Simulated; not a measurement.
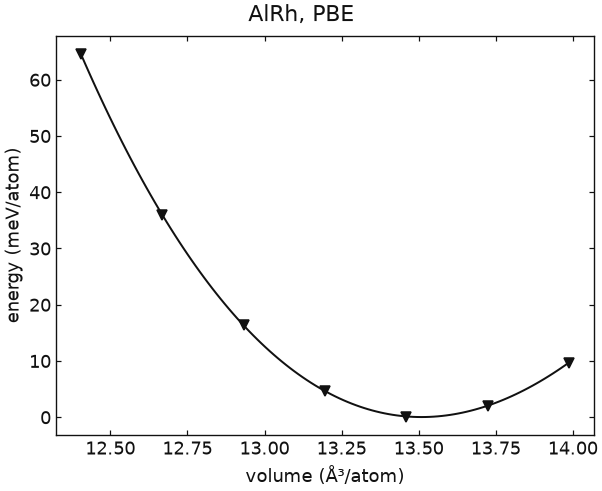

The figure shows the energy against volume for AlRh, space group Pm-3m (No. 221).

The given structure:
```xyz
2
Lattice="2.9773 0.0000 0.0000 0.0000 2.9773 0.0000 0.0000 0.0000 2.9773" Properties=species:S:1:pos:R:3 pbc="T T T"
Rh    1.4887    1.4887    1.4887
Al    0.0000    0.0000    0.0000
```

Computed with an electronic-structure code: plane-wave DFT, no spin polarisation; energies at scaled volumes of the given cell, shape and fractions fixed, counted from the fit's minimum, third-order Birch-Murnaghan fit. Level: PBE.

k mesh 9×9×9; occupations Fermi–Dirac; smearing width 0.05 eV; potentials built-in PAW; wave cutoff 420 eV; density cutoff 1680 eV.

From this curve and the settings, what does the calculation give for the pressure at the same points?

The pressure falls from 20.26 GPa at volume 12.40 Å³/atom to −6.29 GPa at 13.99 Å³/atom, and changes sign near 13.51 Å³/atom.

```json
{"volume (Å³/atom)": "12.40", "pressure (GPa)": "20.26"}
{"volume (Å³/atom)": "12.67", "pressure (GPa)": "14.56"}
{"volume (Å³/atom)": "12.93", "pressure (GPa)": "9.44"}
{"volume (Å³/atom)": "13.20", "pressure (GPa)": "4.84"}
{"volume (Å³/atom)": "13.46", "pressure (GPa)": "0.72"}
{"volume (Å³/atom)": "13.72", "pressure (GPa)": "-2.97"}
{"volume (Å³/atom)": "13.99", "pressure (GPa)": "-6.29"}
```

The PBE equation of state behind this (2 atoms in its input) needed 4.2 s on 2 threads of Arm Neoverse V1. The host was shared, so the time is rough. The program was a development build.
